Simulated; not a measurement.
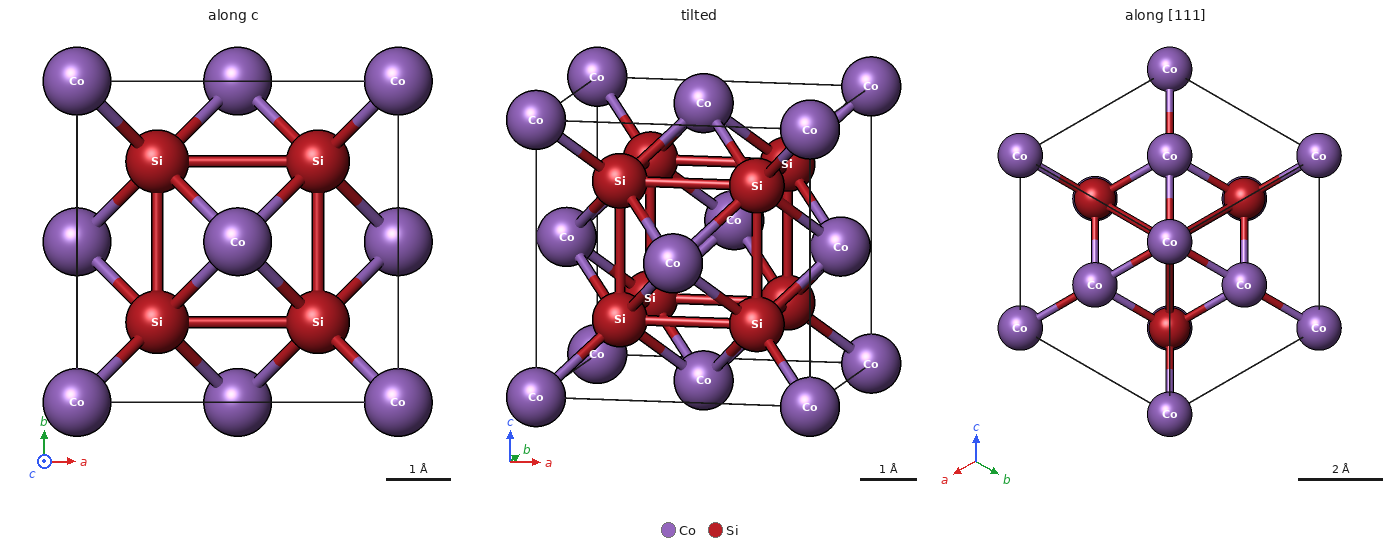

This ball-and-stick model is shown along the c axis, slightly off an axis and along [111]. The parallelepiped is the conventional unit cell.

- Chemical formula CoSi2.
- The symmetry is that of Fm-3m (No. 225), on a face-centred cubic lattice.
- The prototype is fluorite (CaF₂ type).
- Atoms per cell: 12 (4 Co, 8 Si).
- The numbers of neighbours within bonding distance are Co 8 and Si 10.

The structure comes from a structure based on an entry of the Crystallography Open Database. The cell was then strained or its atoms displaced on purpose. It went into a calculation with the program.

At this level of theory the cell isn't at rest (compressed, at 33 GPa), so its distances can differ from those at equilibrium, the more so the softer the solid.

The PBEsol single point behind this (3 atoms in its input) needed 5.8 s of wall time on one thread of AMD EPYC 7R43 (Zen 3), with a peak memory of 0.38 GiB. The host was shared, so the time is rough. The program was a development build.
